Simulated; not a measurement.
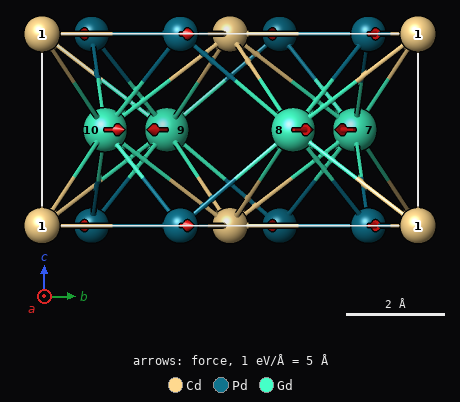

Starting geometry of crystalline Gd2CdPd2 (set up in P4/mbm) with the computed forces as red arrows. A ball-and-stick model of the cell of the calculation, seen along the a axis.

These are results of DFT PBE, scalar-relativistic, plane waves, PAW, not measurements. Set-up: plane-wave cutoff 420 eV; k-point mesh 4 × 4 × 8; occupations gaussian; smearing width 0.05 eV; collinear spin; cell and atoms relaxed; force threshold 0.01 eV/Å; at most 50 steps.

What follows when this structure is relaxed?

Answer. It isn't relaxed: the largest force vector, on Gd atoms, is 0.12 eV/Å. The atoms end up moving mostly along the starting forces (cosine between the two patterns 1.00). After 3 accepted moves (4 points after the start) the energy has fallen by 8.9 meV per atom. The largest force component goes from 0.086 to 0.0067 eV/Å. The pressure goes from −1.86 to −0.01 GPa. At 1 point the geometry stayed and the basis and grid were re-selected for the new cell (energy shift of 0.2 meV per atom at most each time). The largest moves relative to the cell, 0.047 Å, are those of Gd atoms. By element the largest moves are Gd 0.047 Å, Pd 0.035 Å. Cd stays in place. The volume changes by −2.6 %, with a = b 7.728 → 7.783 Å (+0.7 %), c 3.941 → 3.785 Å (−4.0 %). Among the contacts that change: Pd–Pd 2.883 → 2.833 Å, Gd–Pd 2.944 → 2.895 Å, Cd–Gd 3.486 → 3.447 Å, Cd–Pd 3.022 → 3.058 Å. The space group stays P4/mbm (No. 127). Cost: 83 s on 8 threads of Intel(R) Xeon(R) 6975P-C (Granite Rapids), with other jobs on the host, peak memory 2.3 GiB.
